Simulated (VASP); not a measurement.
ThAs

```
CELL_PARAMETERS angstrom
-2.98600 0.00000 -2.98600
-2.98600 2.98600 0.00000
0.00000 2.98600 -2.98600
ATOMIC_POSITIONS crystal
Th 0.98832 0.00884 0.01321
As 0.49308 0.49959 0.48980
```

Space group P1; changed on purpose from its base cell (atoms moved at random by about 0.05 A); not relaxed (largest force 0.9 eV/Å); computed pressure about 3 GPa in this cell.

The calculation used Kohn-Sham DFT of a periodic cell, PBE, VASP PAW PBE potentials, recommended in VASP 6.6.1.

In a PAW calculation such maps are meaningful between the atoms, not at the nuclei.

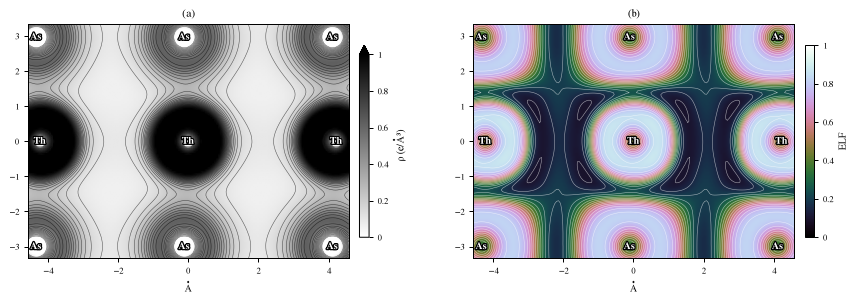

Figure 1. (a) valence pseudo-density; (b) electron localisation function on the (11̄0) plane of the conventional cell.

### Describe what can be read from this map.

The plane passes through Th and As nuclei. Th–As (2.97 Å): ρ at the midpoint is about 0.29 e/Å³; the ELF is about 0.30 at the midpoint. Between the atoms the lowest density in this plane is 0.06 e/Å³. The features right at Th lie inside the PAW spheres, where the map follows smoothed inner orbitals and isn't to be read closely.

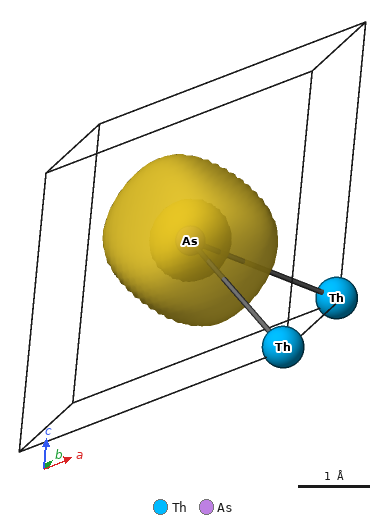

Figure 2. Isosurface of the electron localisation function at 0.75 (yellow), seen slightly off an axis. Only the valence region is drawn (cores and ρ < 0.01 e/Å³ removed). Sticks mark near contacts.

### Describe the localisation domains.

The ELF exceeds this value in one region wrapped around As (its valence shell), counted in one cell of 2 atoms. Regions shared between cells count once. Along the contacts the grid gives the following. Th–As (2.89 Å): the ELF is about 0.30 at the midpoint. Th–As (2.93 Å): the ELF is about 0.30 at the midpoint.

The PBE single point behind this (2 atoms in its input) took 1.9 min of wall time on one MPI rank of Intel Xeon Platinum 8559C (Emerald Rapids). Command: `mpirun -np 1 vasp_std > vasp.out`. The host was shared with other jobs, which can slow a run.
